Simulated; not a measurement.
**Wannier-function calculation of AlAs**

- system: AlAs (F-43m, 2 atoms in the cell)
- method: maximally localised Wannier functions of PBE bands, plane waves, PAW, no spin polarisation

The structure derives from an entry of the Crystallography Open Database. The geometry comes from this level: r2SCAN. It belongs to a series of runs on one base structure; here: anion s p.

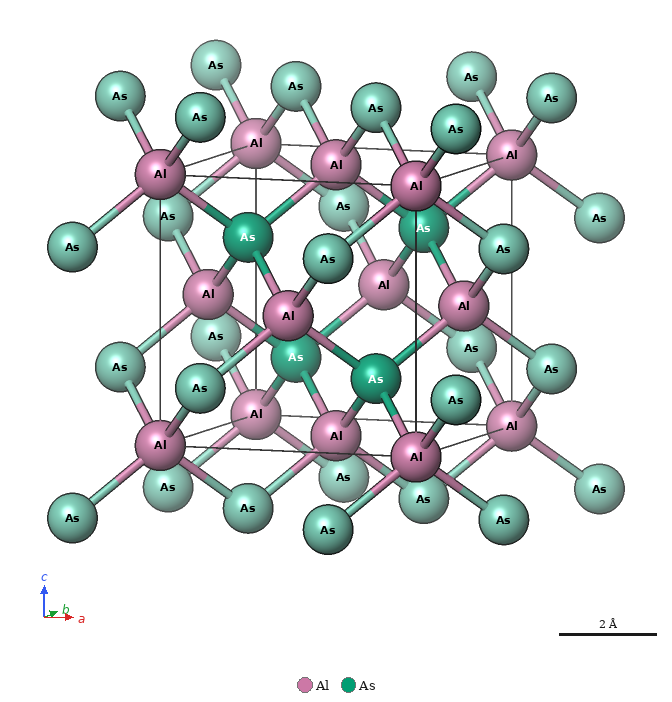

**Figure 1.** The structure as given in the input (ball-and-stick view of the cell 4 times as large as that of the calculation, set on its symmetry axes, seen slightly off an axis; neighbours outside the cell are drawn fainter). An atom can appear more than once, as a periodic image. Near neighbours in the periodic cell (some may lie outside the picture): Al has 4 As at 2.46 Å; As has 4 Al at 2.46 Å.

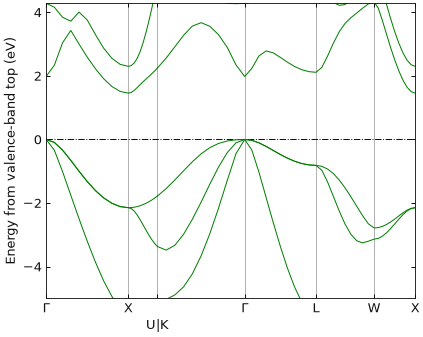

**Figure 2.** Band structure along Γ–X–U|K–Γ–L–W–X, with energies from the valence-band top. There is a gap of 1.46 eV on this path, indirect, from Γ to X.

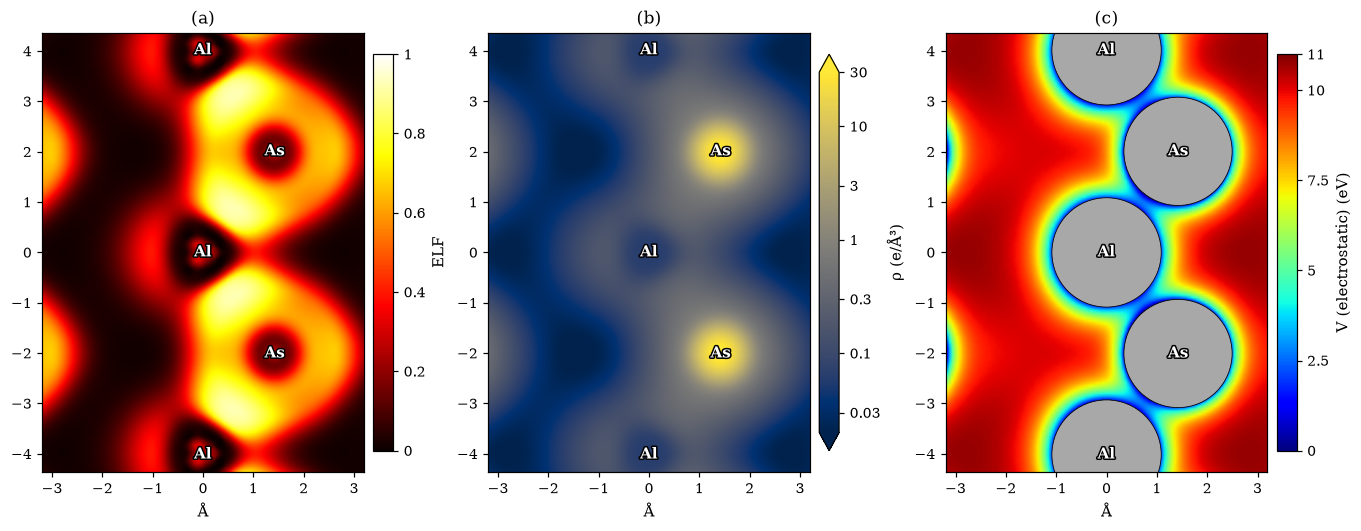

**Figure 3.** (a) ELF; (b) valence electron density; (c) electrostatic potential (local pseudopotential plus Hartree) felt by an electron on the (101) plane of the conventional cell. Grey discs, where drawn, cover atomic cores. The section cuts through Al and As sites. Away from the nuclei the density in this plane falls to 0.02 e/Å³ at its lowest. Outside the cores the potential energy rises away from the atoms and is highest about 2.5 Å from the nearest atoms; outside the discs it spans about 10 eV, and its zero is arbitrary. Core electrons are frozen (PAW), so the fields are smoothed inside the atomic spheres.

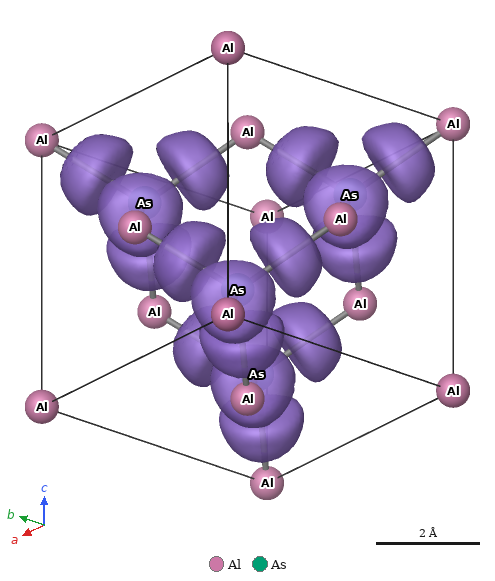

**Figure 4.** Isosurface of the electron localisation function at 0.7 (purple), seen at an oblique angle. Core shells and regions of very low density are left out. Sticks mark near contacts. The outline is the cell set on symmetry axes. Along the contacts the grid gives the following. Al–As (2.46 Å): the ELF peaks at about 0.95 between the atoms, which marks a covalent bond.

The input that produced these results follows, with the program's output.

**Input**
```yaml
crystal:
  lattice:
    - [0.0, 2.8389251754, 2.8389251754]
    - [2.8389251754, 0.0, 2.8389251754]
    - [2.8389251754, 2.8389251754, 0.0]
  atoms:
    - { symbol: Al, position: [0.0, 0.0, 0.0] }
    - { symbol: As, position: [0.25, 0.25, 0.25] }
kpoints:
  mp_grid: { grid: [6, 6, 6] }
  band_path:
    path:
      - [[0.0, 0.0, 0.0], [-0.5, -0.5, -6.461367660378e-34], [-0.375, -0.375, 0.25]]
      - [[-0.375, 3.754512705211e-19, 0.375], [0.0, 0.0, 0.0], [2.503008470141e-19, 2.503008470141e-19, 0.5], [-0.5, -0.25, 0.25], [-0.5, -0.5, -6.461367660378e-34]]
    npoints: 10
hamiltonian:
  xc: pbe
scf:
  occupations: { method: fixed }
  n_extra_bands: 6
output:
  forces: false
  stress: false
  eigenvalues: true
  wannier:
    kmesh: [4, 4, 4]
    projections: [{ species: As, l: s, shell: 4 }, { species: As, l: p, shell: 4 }]
    minimise: true
    write_hr: true
    conv_tol: 1.0e-08
    max_iter: 3000
  write_density: true
  write_potential: true
  elf: true
  volumetric_format: npy
```

**File wannier.win**
```
! dft wannier90 interface
! projections by site (counted from 0) and shell: 1 4S, 1 4P
! states of the run's bands (counted from 1): 6-9
! their least projectability: 0.8590
num_bands = 4
num_wann  = 4
num_iter  = 2000
conv_tol = 1e-8
conv_window = 5
guiding_centres = true
write_hr = true

begin unit_cell_cart
Ang
                      0.0             2.8389251754             2.8389251754
             2.8389251754                      0.0             2.8389251754
             2.8389251754             2.8389251754                      0.0
end unit_cell_cart

begin atoms_frac
Al                       0.0                      0.0                      0.0
As                      0.25                     0.25                     0.25
end atoms_frac

mp_grid = 4 4 4
```

Launched with:
```bash
dft run input.yaml --threads 4 --pin off --max-ram 3686MiB --backend cpu --events-out ev --progress --plain --runs-dir out
```

**Output**
```
scf.n_extra_bands = 6 over 9 filled bands (N_el = 18.0): the run solves 15 bands
Engine: dft, aarch64-unknown-linux-gnu
Pseudopotentials: kind: paw
Pseudopotential: Al, paw, valence charge 3, recommended cutoff 420 eV (normal), Al.paw
Pseudopotential: As, paw, valence charge 15, recommended cutoff 420 eV (normal), As.paw
Functional definition: PBE
  parameter kappa = 0.804
  parameter beta = 0.06672455060314922
  exchange = pbe_x(kappa = kappa, mu = beta*pi^2/3)
  correlation = pbe_c(beta = beta)
Crystal: 2 atoms, lattice volume = 45.761 Å³
Basis set: ecut = 420 eV, 893 PW (Γ)
Bands: 15, of which v1, the nominal top of the filled ones, is band 9 counted from 1 (8 counted from 0)
Symmetry: 24 space group operations
Space group: F-43m (ITA 216), of the structure as read, at distance tolerance 3.6e-5 Å
k-points: 16 of 216 (time reversal used)
Non-local potential: Al, projectors of the file, l = 0: 2, l = 1: 2, l = 2: 1
Non-local potential: As, projectors of the file, l = 0: 2, l = 1: 2, l = 2: 3, l = 3: 1
PAW form: soft (Blöchl's): semilocal exchange-correlation on the pseudo side does not see the compensation charge
PAW one-centre angular grid: Al, 110 points (default); XC on 64 Gauss nodes
PAW one-centre angular grid: As, 590 points (default); XC on 64 Gauss nodes
Initial density: superposition of atomic densities (neutral atoms: chi_scale 0, normalization atom), corrected by the library's trained network
Initial wavefunctions: pseudopotential atomic-orbital guess
Functional: x = pbe(κ = 0.804, μ = 0.2195149727645171), c = pbe(β = 0.06672455060314922)
SCF iter   1: F=—  HF=-5394.597662 eV  |F-HF|=—  |Δ(HF+E_count)|=         —  Δρ=1.45e-3  dr2=1.75e-3  ethr=1.77e-3  ⟨swp⟩=4.6  Hψ=1164  notcnv=0  defer=58
preconditioner: auto → none  [insulator: Δε(μ)=1.435 eV  Ē_g=11.384 eV  n_scr=14 (ndim 8)  ℏωp=15.5 eV  f_vac=0.006  ε∞_Penn≈2.9]
SCF iter   2: F=—  HF=-5394.596966 eV  |F-HF|=—  |Δ(HF+E_count)|=   6.95e-4  Δρ=4.49e-4  dr2=8.84e-5  ethr=9.71e-6  ⟨swp⟩=2.1  Hψ=432  notcnv=0  defer=59
SCF iter   3: F=—  HF=-5394.597005 eV  |F-HF|=—  |Δ(HF+E_count)|=   3.89e-5  Δρ=1.78e-4  dr2=9.14e-6  ethr=4.91e-7  ⟨swp⟩=2.2  Hψ=277  notcnv=0  defer=45
SCF iter   4: F=—  HF=-5394.597015 eV  |F-HF|=—  |Δ(HF+E_count)|=   1.00e-5  Δρ=2.64e-5  dr2=3.44e-7  ethr=5.08e-8  ⟨swp⟩=2.4  Hψ=348  notcnv=0  defer=62
iter 5 did not close the SCF: its close was put off for the readings that it lacked (scf_convergence_deferred on its scf_iter line)
SCF iter   5: F=-5394.597015 eV  HF=-5394.597015 eV  |F-HF|=3.50e-8  |Δ(HF+E_count)|=   2.15e-7  Δρ=1.09e-5  dr2=2.89e-8  ethr=1.91e-9  ⟨swp⟩=2.0  Hψ=359  notcnv=0  defer=60
SCF iter   6: F=-5394.597015 eV  HF=-5394.597015 eV  |F-HF|=5.57e-10  |Δ(HF+E_count)|=   4.10e-8  Δρ=1.16e-6  dr2=4.18e-10  ethr=1.61e-10  ⟨swp⟩=5.4  Hψ=1195  notcnv=0
SCF 1 converged in 6 iterations: F = -5394.597015 eV  dr2 = 4.18e-10
  greatest PAW one-centre occupation: 0.999 electrons in one spin orbital (limit 2), on the As atom at site 1 (counted from 0), in its partial waves of l = 2
NSCF: frozen V_eff on 62 k-points
NSCF: frozen V_eff on 10 k-points
the Wannier pass solved 10 of the 64 points of its mesh, and has the states at the others by symmetry: states obtained by the crystal's operations at points that were solved too leave a residual of 3.03e-13 eV (read by the count's bands and the next), within 6.67e-6 eV
SCF converged after 6 iterations
Free energy (F): -5394.597015 eV
Harris-Foulkes:  -5394.597015 eV  (|F-HF|=5.57e-10)
Internal energy: -5394.597015 eV  (E = F + TS)
E sigma→0 (E₀):  -5394.597015 eV
Fermi energy:    6.273826 eV
--- Per-component energies (eV) ---
  E_band       = -267.754795
  E_kinetic    = 126.598846
  E_local      = -2120.745371  (includes V_loc(G=0)·N_el)
  E_nonlocal   = -659.970004
  E_hartree    = 1133.563499
  E_xc         = -118.998811
  E_vxc        = -108.310610  (∫ρ·V_xc dr)
  E_paw        = -2303.082439  (= ΣΔE_a)
  E_vpaw       = 227.545908  (= ΣTr[D̂ρ^β])
  E_aug_tail   = 0.000006  (compensation charges beyond the density's cutoff)
  E_ewald      = -1451.962742
  E_smearing   = -0.000000  (= −TS)
  E_closure    = -0.000000  (closes the sum)
  Σ components = -5394.597015   (vs F -5394.597015, Δ=0.00e0)
--- Band table (eV; the first three rows and the last of 16) ---
  k-point 0: bands = ["-28.0884", "-28.0884", "-28.0884", "-28.0781", "-28.0781", "-5.5395", "6.2738", "6.2738", "6.2738", "8.2557", "10.5579", "10.5579", "10.5579", "15.1140", "15.2802"]
  k-point 1: bands = ["-28.0883", "-28.0882", "-28.0882", "-28.0781", "-28.0781", "-5.2748", "4.1863", "6.0143", "6.0143", "9.0550", "10.9899", "10.9899", "11.4325", "14.5035", "14.5035"]
  k-point 2: bands = ["-28.0882", "-28.0877", "-28.0877", "-28.0780", "-28.0780", "-4.6066", "1.8162", "5.6183", "5.6183", "8.6121", "11.1328", "11.1328", "13.7330", "15.3053", "15.3053"]
  k-point 15: bands = ["-28.0885", "-28.0872", "-28.0866", "-28.0784", "-28.0775", "-3.5805", "1.1170", "3.3759", "3.6212", "9.4491", "10.3779", "13.3640", "14.0688", "16.7898", "18.5729"]
Wannier search: line search 1 of at most 3000: gauge-dependent spread (as the search counts it) 3.1630723 Å², largest recent change 1.7e-1 Å² and fall left 9.4e-4 Å² against conv_tol 1.0e-8 Å², 0 stops escaped
```

**File rho_z.tsv**
```
# z_ang	rho[e/angstrom^3]
# format = dft-planar-average/11
# lattice	0.000000000	2.838925175	2.838925175
# lattice	2.838925175	0.000000000	2.838925175
# lattice	2.838925175	2.838925175	0.000000000
# sites	2
# site	13	0.000000000	0.000000000	0.000000000
# site	33	1.419462588	1.419462588	1.419462588
0.000000	2.180398e-1
0.148698	2.731034e-1
0.297396	3.642747e-1
0.446094	5.214841e-1
0.594792	7.616913e-1
0.743490	1.046927e0
0.892188	1.269220e0
1.040886	1.310811e0
1.189584	1.142417e0
1.338282	8.514468e-1
1.486980	5.654830e-1
1.635678	3.610265e-1
1.784376	2.429813e-1
1.933074	1.812721e-1
2.081772	1.471984e-1
2.230470	1.251290e-1
2.379168	1.094422e-1
2.527866	9.884007e-2
2.676564	9.262409e-2
2.825262	8.998195e-2
2.973960	9.030064e-2
3.122658	9.327875e-2
3.271356	9.935038e-2
3.420054	1.097392e-1
3.568752	1.259765e-1
3.717450	1.491205e-1
3.866148	1.793282e-1
```

**File wannier.spreads.toml**
```
omega_i_ang2 = 5.9848339009658105
omega_d_ang2 = 0.002654250043546044
omega_od_ang2 = 0.6898646909293473
omega_total_ang2 = 6.677352841938704
least_projectability = 0.8589516205846638
b_vectors_match_mmn = true
n_iter = 21
converged = true
rejected_fitted_steps = 1

[[wannier]]
r = [0.9225505069563704, 1.916374668327705, 1.916374667665644]
spread = 1.6693382101697676

[[wannier]]
r = [1.9163746683757028, 0.9225505080009228, 1.9163746686480003]
spread = 1.6693382105539882

[[wannier]]
r = [0.9225505076560437, 0.922550506450486, 0.9225505077844065]
spread = 1.6693382105901655

[[wannier]]
r = [1.9163746680029863, 1.9163746679106346, 0.9225505067642658]
spread = 1.669338210624753

[[curvature_check]]
after_line_search = 9
omega_tilde_before_ang2 = 3.1616479344318433
krylov_steps = 28
lowest_ritz_value_ang2 = -3.173628085348567
residual_ang2 = 4.823770709636238e-9
settled = true
first_negative_step = 2
curvature_along_ang2 = -1.667093920974159
angle_rad = 1.5707963267948966
omega_tilde_after_ang2 = 1.8561775335440998
outcome = "escaped"

[[curvature_check]]
after_line_search = 21
omega_tilde_before_ang2 = 0.6925189409728933
krylov_steps = 17
lowest_ritz_value_ang2 = 2.4071247975222696
residual_ang2 = 8.405968990751622e-9
settled = true
outcome = "no-negative-curvature"
```

**Results in brief**

- outcome: converged
- space group (tolerance 0.01 Å): F-43m (216)
- electrons treated: 18
- free energy: −5394.5970 eV
- total spread of the Wannier functions: 6.677 Å²
- Fermi energy: 6.274 eV
- gap on the k-point mesh: 1.46 eV
- hardware: 4 threads of Arm Neoverse V2, 24 GiB of memory available, shared host
- wall time: 0.91 s (CPU time 2.9 s)
- peak memory: 0.29 GiB
